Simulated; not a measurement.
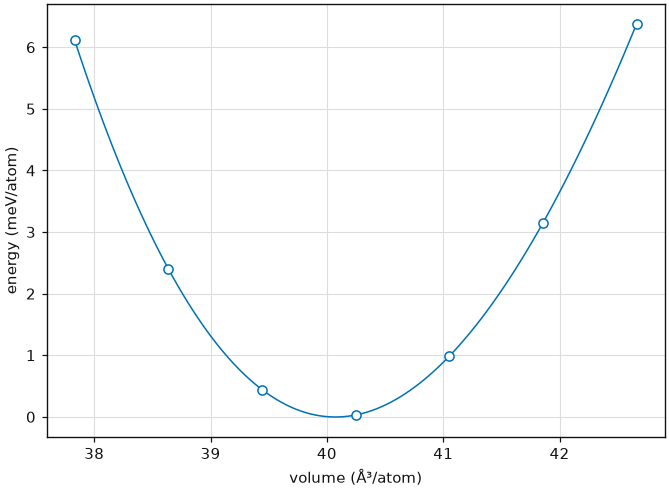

The picture above shows the energy against volume.

Method: all-electron LAPW DFT, no spin polarisation; energies at scaled volumes of the given cell, shape and fractions fixed, counted from the fit's minimum, third-order Birch-Murnaghan fit. Level: PBEsol.

> For which of these solids was it computed?
A. BaZrO₃, Pm-3m (No. 221)
B. CdAs₂, I4_122 (No. 98)
C. RbBr, Fm-3m (No. 225)

C, RbBr: energy from 0.03 meV/atom to 6.38 meV/atom, V0 40.07 Å³/atom, B0 13.9 GPa. The others give: BaZrO₃, energy from 0.45 meV/atom to 30.74 meV/atom, V0 14.61 Å³/atom, B0 163 GPa; CdAs₂, energy from 0.02 meV/atom to 28.07 meV/atom, V0 24.89 Å³/atom, B0 59.9 GPa.

For CdAs₂, limits of the calculation: shape and atomic fractions are frozen while scaling, which makes layered, chain and framework solids too stiff.

Timing: 3 timed runs behind this (PBEsol equation of state; inputs of 2 to 6 atoms) took 58 s to 12 min of wall time each, on 1 to 4 threads of various Arm Neoverse processors. The hosts were shared, and the program was a development build.
